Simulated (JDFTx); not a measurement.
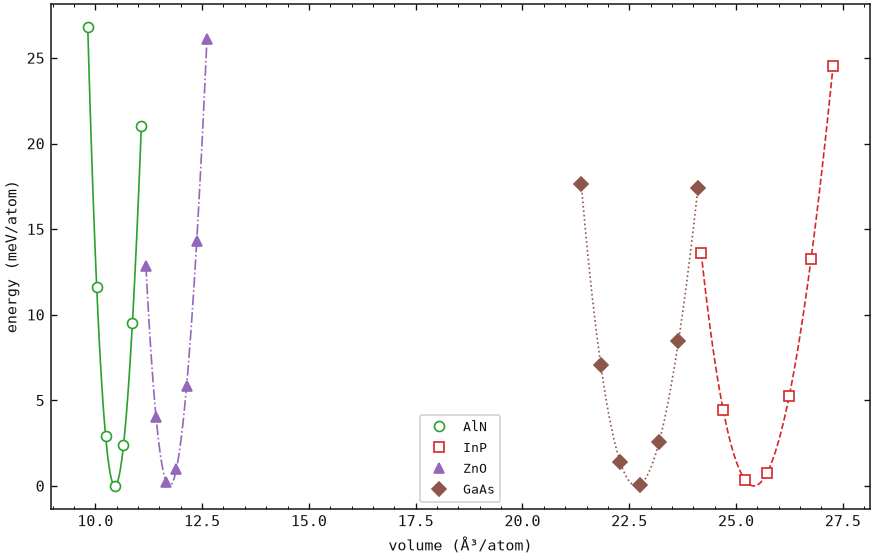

The figure shows the energy against volume, with one curve for each compound, for AlN, GaAs, InP and ZnO (all in space group P6_3mc (No. 186)).

Computed with JDFTx 1.7.0 (patched build): plane-wave DFT, no spin polarisation; energies at scaled volumes of the given cell, shape and fractions fixed, counted from the fit's minimum, third-order Birch-Murnaghan fit. Level: PBEsol.

```
       setting                                value
   occupations                          Fermi–Dirac
smearing width                              0.05 eV
    potentials  PseudoDojo SR PBEsol 0.4.1 standard
```

Settings that differ: AlN: density cutoff 9140 eV, wave cutoff 1140 eV, k mesh 10×10×6; InP: density cutoff 7620 eV, wave cutoff 952 eV, k mesh 7×7×4; ZnO: density cutoff 9140 eV, wave cutoff 1140 eV, k mesh 9×9×5; GaAs: density cutoff 9140 eV, wave cutoff 1140 eV, k mesh 8×8×4.

Q: Order the curves by fitted equilibrium volume, smallest first.

A: AlN 10.458, ZnO 11.737, GaAs 22.666, InP 25.417 Å³/atom.

Limits of the calculation: the atomic fractions, and in a volume scan the shape, are frozen while scaling, which makes layered, chain and framework solids too stiff.

The computed values:

AlN:
```json
{"volume (Å³/atom)": "9.82", "energy (meV/atom)": "26.79"}
{"volume (Å³/atom)": "10.03", "energy (meV/atom)": "11.64"}
{"volume (Å³/atom)": "10.24", "energy (meV/atom)": "2.91"}
{"volume (Å³/atom)": "10.45", "energy (meV/atom)": "0.00"}
{"volume (Å³/atom)": "10.66", "energy (meV/atom)": "2.37"}
{"volume (Å³/atom)": "10.87", "energy (meV/atom)": "9.53"}
{"volume (Å³/atom)": "11.08", "energy (meV/atom)": "21.02"}
```

InP:
```json
{"volume (Å³/atom)": "24.18", "energy (meV/atom)": "13.61"}
{"volume (Å³/atom)": "24.70", "energy (meV/atom)": "4.44"}
{"volume (Å³/atom)": "25.21", "energy (meV/atom)": "0.34"}
{"volume (Å³/atom)": "25.73", "energy (meV/atom)": "0.77"}
{"volume (Å³/atom)": "26.24", "energy (meV/atom)": "5.23"}
{"volume (Å³/atom)": "26.76", "energy (meV/atom)": "13.28"}
{"volume (Å³/atom)": "27.27", "energy (meV/atom)": "24.52"}
```

ZnO:
```json
{"volume (Å³/atom)": "11.19", "energy (meV/atom)": "12.86"}
{"volume (Å³/atom)": "11.42", "energy (meV/atom)": "4.00"}
{"volume (Å³/atom)": "11.66", "energy (meV/atom)": "0.22"}
{"volume (Å³/atom)": "11.90", "energy (meV/atom)": "1.00"}
{"volume (Å³/atom)": "12.14", "energy (meV/atom)": "5.84"}
{"volume (Å³/atom)": "12.38", "energy (meV/atom)": "14.33"}
{"volume (Å³/atom)": "12.61", "energy (meV/atom)": "26.10"}
```

GaAs:
```json
{"volume (Å³/atom)": "21.38", "energy (meV/atom)": "17.63"}
{"volume (Å³/atom)": "21.83", "energy (meV/atom)": "7.09"}
{"volume (Å³/atom)": "22.29", "energy (meV/atom)": "1.40"}
{"volume (Å³/atom)": "22.74", "energy (meV/atom)": "0.05"}
{"volume (Å³/atom)": "23.20", "energy (meV/atom)": "2.55"}
{"volume (Å³/atom)": "23.65", "energy (meV/atom)": "8.47"}
{"volume (Å³/atom)": "24.11", "energy (meV/atom)": "17.38"}
```
